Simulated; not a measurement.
## Geometry relaxation, with input and output: CdSe (part 2 of 2)

Continued. System: CdSe (P6₃mc, 4 atoms in the cell). Method: DFT PBE, scalar-relativistic, plane waves, PAW, no spin polarisation; cutoff 420 eV, 9×9×4 k-mesh, Gaussian smearing of 0.02 eV. The structure derives from an entry of the Crystallography Open Database.

Geometry of the input (Å; fractional positions):
```
4.3000  0.0000  0.0000
-2.1500  3.7239  0.0000
0.0000  0.0000  7.0200
Cd 0.3333  0.6667  0.0000
Cd 0.6667  0.3333  0.5000
Se 0.3333  0.6667  0.3850
Se 0.6667  0.3333  0.8850
```

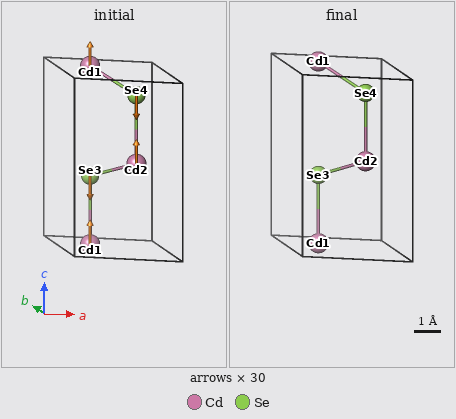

Before (left) and after (right) the relaxation, at one scale (ball-and-stick view of the cell of the calculation, seen slightly off an axis). The orange arrows give the displacements (without the part carried along by the change of the cell), magnified 30 times. After 3 geometry steps the energy has fallen by 18.8 meV per atom. The largest force component goes from 0.28 to 0.0023 eV/Å. The pressure goes from 3.01 to 0.00 GPa. The largest moves relative to the cell, 0.033 Å, are those of Cd1, Cd2, Se3 and Se4. Largest moves by element: Cd 0.033 Å, Se 0.033 Å. The volume changes by +5.9 %, with a = b 4.300 → 4.383 Å (+1.9 %), c 7.020 → 7.156 Å (+1.9 %). Among the contacts that change: Cd1–Se4 2.611 → 2.682 Å, Cd1–Se3 2.703 → 2.689 Å. The space group stays P6_3mc (No. 186). A last SCF at the same geometry on a re-selected plane-wave basis shifts the energy by −0.3 meV per atom. (Atoms are counted from 1 in the order of the input.)

```
basis re-selected at this cell: Δ(F+E_penalty+E_count) = -1.248e-3 eV, ΔP = -0.008 GPa vs the last step (what re-selecting the basis moved, of the pressure what is left beyond the Pulay correction that the steps carried, after the strain that the cell walked since its last selection, with what the two solves' SCF thresholds leave and, on support functions, any second-order correction that the steps lacked; it is no measure of the basis error at this ecutwfc). This SCF's stress stands 1.46e-2 GPa from its target on what of the cell is left free (relax.cell.stress_tol is 5.00e-2 GPa) and its largest allowed force component is 2.32e-3 eV/Å (relax.f_tol is 5.00e-3 eV/Å): within both
SCF converged after 7 iterations
Free energy (F): -27449.588765 eV
Harris-Foulkes:  -27449.588765 eV  (|F-HF|=7.28e-11)
Internal energy: -27449.588765 eV  (E = F + TS)
E sigma→0 (E₀):  -27449.588765 eV
Fermi energy:    6.966809 eV
--- Per-component energies (eV) ---
  E_band       = -1827.314679
  E_kinetic    = 1245.591606
  E_local      = -13035.816037  (includes V_loc(G=0)·N_el)
  E_nonlocal   = -1124.276206
  E_hartree    = 6184.496086
  E_xc         = -561.036501
  E_vxc        = -638.413472  (∫ρ·V_xc dr)
  E_paw        = -11989.830640  (= ΣΔE_a)
  E_vpaw       = -643.391533  (= ΣTr[D̂ρ^β])
  E_aug_tail   = -0.001227  (compensation charges beyond the density's cutoff)
  E_ewald      = -8168.715846
  E_smearing   = -0.000000  (= −TS)
  E_closure    = 0.000000  (closes the sum)
  Σ components = -27449.588765   (vs F -27449.588765, Δ=0.00e0)
--- Forces (eV/Å), atoms counted from 1 ---
  atom   1  Cd     0.00000000     0.00000000     0.00231694
  atom   2  Cd    -0.00000000    -0.00000000     0.00231694
  atom   3  Se     0.00000000     0.00000000    -0.00231780
  atom   4  Se     0.00000000    -0.00000000    -0.00231780
  max |Σ_I F_I| component: 1.71e-6 eV/Å
--- Stress (GPa, compression-positive) ---
        0.006711       0.000000      -0.000000
        0.000000       0.006711       0.000000
       -0.000000       0.000000      -0.014587
  P = ⅓ Tr σ = -0.0004 GPa (-0.004 kbar)
--- Band table (eV; the first three rows and the last of 36) ---
  k-point 0: bands = ["-94.8376", "-94.8376", "-55.9063", "-55.9063", "-55.9063", "-55.9063", "-55.9061", "-55.9059", "-39.8483", "-39.8482", "-39.8480", "-39.8480", "-39.8479", "-39.8479", "-39.8453", "-39.8453", "-39.8452", "-39.8452", "-5.6041", "-5.2742", "-1.0553", "-1.0505", "-1.0505", "-0.9928", "-0.9928", "-0.7691", "-0.7691", "-0.7167", "-0.7167", "-0.4847", "2.6352", "6.0100", "6.0100", "6.6516", "6.6951", "6.6951", "7.2380", "8.8432", "12.5598", "12.5598", "12.8231", "13.6566", "13.6566", "14.1734"]
  k-point 1: bands = ["-94.8376", "-94.8376", "-55.9063", "-55.9063", "-55.9063", "-55.9063", "-55.9061", "-55.9059", "-39.8483", "-39.8483", "-39.8480", "-39.8480", "-39.8479", "-39.8479", "-39.8453", "-39.8453", "-39.8452", "-39.8452", "-5.5555", "-5.3219", "-1.0439", "-1.0439", "-1.0152", "-1.0031", "-1.0031", "-0.7599", "-0.7599", "-0.7227", "-0.7227", "-0.6360", "3.0926", "5.5010", "6.1034", "6.1034", "6.5869", "6.5869", "8.2802", "8.9257", "12.3995", "12.6475", "12.6475", "13.3932", "13.3932", "13.4840"]
  k-point 2: bands = ["-94.8376", "-94.8376", "-55.9063", "-55.9063", "-55.9063", "-55.9063", "-55.9060", "-55.9060", "-39.8483", "-39.8483", "-39.8479", "-39.8479", "-39.8479", "-39.8479", "-39.8453", "-39.8453", "-39.8453", "-39.8453", "-5.4382", "-5.4382", "-1.0254", "-1.0254", "-1.0254", "-1.0254", "-0.8748", "-0.8748", "-0.7398", "-0.7398", "-0.7398", "-0.7398", "4.1732", "4.1732", "6.3378", "6.3378", "6.3378", "6.3378", "8.9576", "8.9576", "12.4498", "12.4498", "12.9433", "12.9433", "12.9433", "12.9433"]
  k-point 35: bands = ["-94.8376", "-94.8376", "-55.9064", "-55.9064", "-55.9064", "-55.9064", "-55.9060", "-55.9060", "-39.8482", "-39.8482", "-39.8480", "-39.8480", "-39.8480", "-39.8480", "-39.8452", "-39.8452", "-39.8452", "-39.8452", "-5.1951", "-5.1951", "-0.9244", "-0.9244", "-0.9170", "-0.9170", "-0.7640", "-0.7640", "-0.7595", "-0.7595", "-0.3787", "-0.3787", "2.8564", "2.8564", "4.4915", "4.4915", "5.6821", "5.6821", "10.3554", "10.3554", "12.5009", "12.5009", "12.7987", "12.7987", "15.2930", "15.2930"]
--- Relaxed structure (4 steps of the walk, 4 accepted, 1 SCFs on fresh bases) ---
  F+E_penalty+E_count = -27449.58876536 eV   max|allowed force component| = 2.317e-3 eV/Å   (the final SCF, on the basis selected at the relaxed cell)
  cell:  # Å, volume = 119.0236 Å³
    - [4.382554869719441, 2.2879478760984767e-33, 1.6015635132689335e-33]
    - [-2.1912774348597206, 3.795403850656237, -2.0635546166368714e-34]
    - [-2.241124756765572e-33, -1.120562378382786e-33, 7.15562828076943]
  atoms:
    - { symbol: Cd, position: [0.3333333333333333, 0.6666666666666666, 0.004613044819864944] }
    - { symbol: Cd, position: [0.6666666666666666, 0.3333333333333333, 0.504613044819865] }
    - { symbol: Se, position: [0.3333333333333333, 0.6666666666666666, 0.380386955180135] }
    - { symbol: Se, position: [0.6666666666666666, 0.3333333333333333, 0.8803869551801349] }
```

Trajectory as extended XYZ (Å, eV, eV/Å), 5 frames, from step=1 to step=5:
```
4
Lattice="4.3000 0.0000 0.0000 -2.1500 3.7239 0.0000 0.0000 0.0000 7.0200" Properties=species:S:1:pos:R:3:forces:R:3 step=1 energy=-27449.51224 pressure_GPa=3.01
Cd    0.0000    2.4826    0.0000    0.0000   0.0000   0.2813
Cd    2.1500    1.2413    3.5100    0.0000   0.0000   0.2813
Se    0.0000    2.4826    2.7027    0.0000   0.0000  -0.2813
Se    2.1500    1.2413    6.2127    0.0000   0.0000  -0.2813
4
Lattice="4.4114 0.0000 0.0000 -2.2057 3.8204 0.0000 0.0000 0.0000 7.1794" Properties=species:S:1:pos:R:3:forces:R:3 step=2 energy=-27449.58220 pressure_GPa=-0.69
Cd    0.0000    2.5470    0.0249    0.0000   0.0000   0.0436
Cd    2.2057    1.2735    3.6146    0.0000   0.0000   0.0436
Se    0.0000    2.5470    2.7391    0.0000   0.0000  -0.0436
Se    2.2057    1.2735    6.3288    0.0000   0.0000  -0.0436
4
Lattice="4.3883 0.0000 0.0000 -2.1941 3.8004 0.0000 0.0000 0.0000 7.1583" Properties=species:S:1:pos:R:3:forces:R:3 step=3 energy=-27449.58720 pressure_GPa=-0.12
Cd    0.0000    2.5336    0.0299    0.0000   0.0000   0.0207
Cd    2.1941    1.2668    3.6091    0.0000   0.0000   0.0207
Se    0.0000    2.5336    2.7260    0.0000   0.0000  -0.0207
Se    2.1941    1.2668    6.3052    0.0000   0.0000  -0.0207
4
Lattice="4.3826 0.0000 0.0000 -2.1913 3.7954 0.0000 0.0000 0.0000 7.1556" Properties=species:S:1:pos:R:3:forces:R:3 step=4 energy=-27449.58752 pressure_GPa=0.01
Cd    0.0000    2.5303    0.0330    0.0000   0.0000   0.0023
Cd    2.1913    1.2651    3.6108    0.0000   0.0000   0.0023
Se    0.0000    2.5303    2.7219    0.0000   0.0000  -0.0023
Se    2.1913    1.2651    6.2997    0.0000   0.0000  -0.0023
4
Lattice="4.3826 0.0000 0.0000 -2.1913 3.7954 0.0000 0.0000 0.0000 7.1556" Properties=species:S:1:pos:R:3:forces:R:3 step=5 energy=-27449.58877 pressure_GPa=-0.00
Cd    0.0000    2.5303    0.0330    0.0000   0.0000   0.0023
Cd    2.1913    1.2651    3.6108    0.0000   0.0000   0.0023
Se    0.0000    2.5303    2.7219    0.0000   0.0000  -0.0023
Se    2.1913    1.2651    6.2997    0.0000   0.0000  -0.0023
```

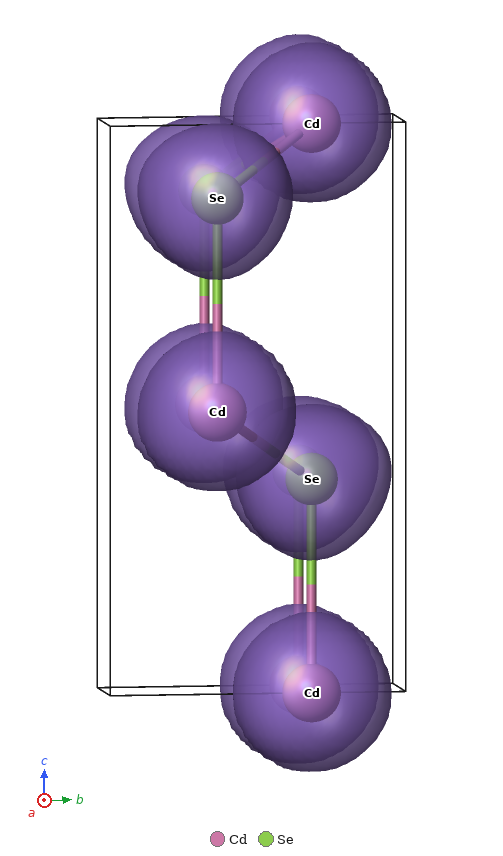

Isosurface of the valence electron density at 0.6 e/Å³ (purple), seen at an oblique angle. Sticks mark near contacts. The outline is the cell set on symmetry axes. At this value the density breaks into separate islands; it holds about 80 % of the electrons treated as valence (semicore included). It is pinched off along the Cd–Se (2.68 Å) contacts. On the grid the lowest density along these lines, outside the cores, is 0.35 e/Å³ (Cd–Se, 2.68 Å). The plotted fields are those of the smooth pseudo-waves, so they aren't physical inside the PAW spheres.

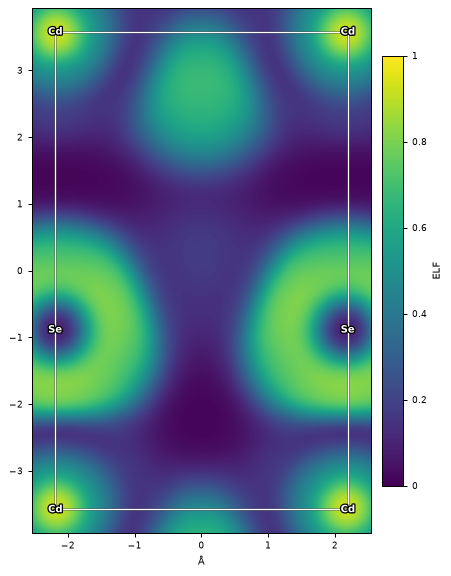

Electron localisation function on the (010) plane of the conventional cell. Atoms in the plane: Cd and Se. Cd–Se (2.69 Å): the ELF peaks at about 0.80 in the valence shell of Se, 0.9 Å from its nucleus, and drops to about 0.15 between the two atoms. The strong features right at Cd lie inside the PAW spheres (semicore, d or f shells) and say nothing about bonding.

Key numbers:

| quantity | value |
| --- | --- |
| outcome | converged |
| space group (tolerance 0.01 Å) | P6₃mc (186) |
| electrons treated | 72 |
| free energy | −27449.5888 eV |
| Fermi energy | 6.967 eV |
| gap on the k-point mesh | 0.54 eV |
| pressure | 0.00 GPa |
| final volume | 119.02 Å³ |
| largest force (length of the vector) at the end | 0.002 eV/Å |
| final cell | a = 4.383 Å, b = 4.383 Å, c = 7.156 Å, α = 90.00°, β = 90.00°, γ = 120.00° |
| hardware | 2 threads of Arm Neoverse V2, 24 GiB of memory available, shared host |
| wall time | 40 s (CPU time 79 s) |
| peak memory | 0.45 GiB |
